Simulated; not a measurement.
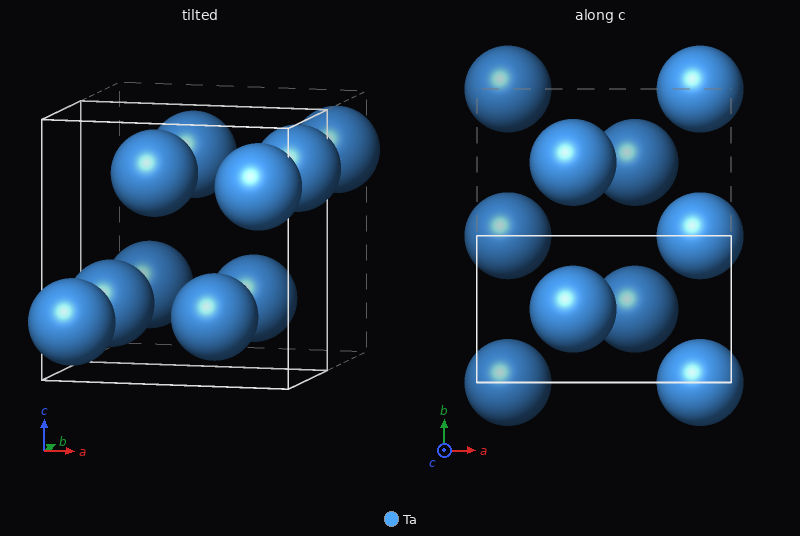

Drawn in the spheres-only manner and seen slightly off an axis and along the c axis. The conventional unit cell (solid box) is repeated to 1×2×1 cells.

Ta, space group C2/m (No. 12), a = 5.02 Å, b = 2.90 Å, c = 5.17 Å, α = 90.00°, β = 90.00°, γ = 90.00°.

Method used: DFT r2SCAN, scalar-relativistic, plane waves, PAW. It ran with a plane-wave cutoff of 500 eV, k-points about 0.14 Å⁻¹ apart, Gaussian smearing of 0.15 eV, no spin polarisation.

What does the calculation say: metal or gapped?

Answer. No gap: in this calculation bands cross the Fermi level.

Give the pressure and its sign.

Answer. The computed pressure is 1.4 GPa (compressed: it would expand). The stress isn't hydrostatic: its largest component is 9.5 GPa in size.

Provenance: a structure listed in the Materials Project. The cell was then strained or its atoms displaced on purpose. It was run through an electronic-structure code as a DFT input.

At this level of theory the run's own cell isn't at rest (forces up to 2.5 eV/Å), so its distances can differ from those at equilibrium, the more so the softer the solid.

Cost: the r2SCAN single point behind this (2 atoms in its input) took 52 s (wall time) on one thread of Arm Neoverse V2, with a peak memory of 0.86 GiB. Command: `dft run input.yaml --threads 1 --pin off --max-ram 2560MiB --backend cpu --events-out ev --progress --plain --runs-dir out`. The host was shared with other jobs. The program was a development build.
